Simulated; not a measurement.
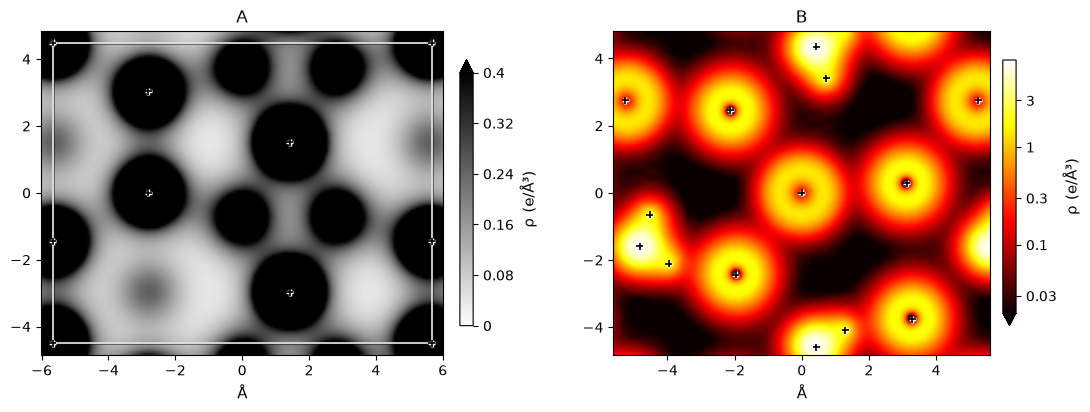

The valence charge density (pseudo) of 2 systems, each on a plane through atoms (crosses mark nuclei in the plane).

These are results of DFT LDA, scalar-relativistic, plane waves, PAW, not measurements.

System 1: Sn₄Pd, the (101̄) plane of the conventional cell. Space group Ccce.

```
Sn Pd
1.0
     6.38089    0.00000    0.00000
     0.00000   11.34400    0.00000
     0.00000    0.00000    6.33571
Sn Pd
16 4
Direct
  0.33140 0.37391 0.83050
  0.83140 0.87391 0.83050
  0.16860 0.12609 0.83050
  0.66860 0.62609 0.83050
  0.33140 0.62609 0.16950
  0.83140 0.12609 0.16950
  0.16860 0.87391 0.16950
  0.66860 0.37391 0.16950
  0.16860 0.62609 0.66950
  0.66860 0.12609 0.66950
  0.33140 0.87391 0.66950
  0.83140 0.37391 0.66950
  0.16860 0.37391 0.33050
  0.66860 0.87391 0.33050
  0.33140 0.12609 0.33050
  0.83140 0.62609 0.33050
  0.00000 0.50000 0.00000
  0.50000 0.00000 0.00000
  0.00000 0.00000 0.50000
  0.50000 0.50000 0.50000
```

System 2: BaH₂Cl₂O, the (010) plane of the conventional cell. Space group Pnma; a structure from a database of computed crystals, not necessarily the ambient phase.

```
CELL_PARAMETERS angstrom
10.51741 0.00000 0.00000
0.00000 4.37269 0.00000
0.00000 0.00000 8.94614
ATOMIC_POSITIONS crystal
Ba 0.69334 0.25000 0.40381
Ba 0.19334 0.25000 0.09619
Ba 0.30666 0.75000 0.59619
Ba 0.80666 0.75000 0.90381
H 0.93004 0.75000 0.36080
H 0.43004 0.75000 0.13920
H 0.06996 0.25000 0.63920
H 0.56996 0.25000 0.86080
H 0.87571 0.75000 0.52308
H 0.37571 0.75000 0.97692
H 0.12429 0.25000 0.47692
H 0.62429 0.25000 0.02308
Cl 0.60409 0.75000 0.62842
Cl 0.10409 0.75000 0.87158
Cl 0.39591 0.25000 0.37158
Cl 0.89591 0.25000 0.12842
Cl 0.61973 0.75000 0.17600
Cl 0.11973 0.75000 0.32400
Cl 0.38027 0.25000 0.82400
Cl 0.88027 0.25000 0.67600
O 0.84819 0.75000 0.41806
O 0.34819 0.75000 0.08194
O 0.15181 0.25000 0.58194
O 0.65181 0.25000 0.91806
```

Q: Match each panel to its system.

A: Panel A is system 1, Sn₄Pd: the plane holds Sn and Pd. Sn–Sn (3.04 Å): the density is about 0.25 e/Å³ at the midpoint. Panel B is system 2, BaH₂Cl₂O: the plane holds Ba, H, Cl and O. O–H (0.98 Å): ρ is about 3.7 e/Å³ halfway.

Time and hardware: of two timed runs behind this (LDA cell relaxation; inputs of 10 to 24 atoms), the shorter needed 85 s of wall time and the longer 2.4 min, on 4 to 8 threads of Arm Neoverse V2 or virtual AMD Turin (Zen 5). Launch command of the longer: `dft run input.yaml --threads 8 --pin off --max-ram 22528MiB --backend cpu --events-out ev --progress --plain --runs-dir out`. The hosts were shared with other jobs. The program was a development build.
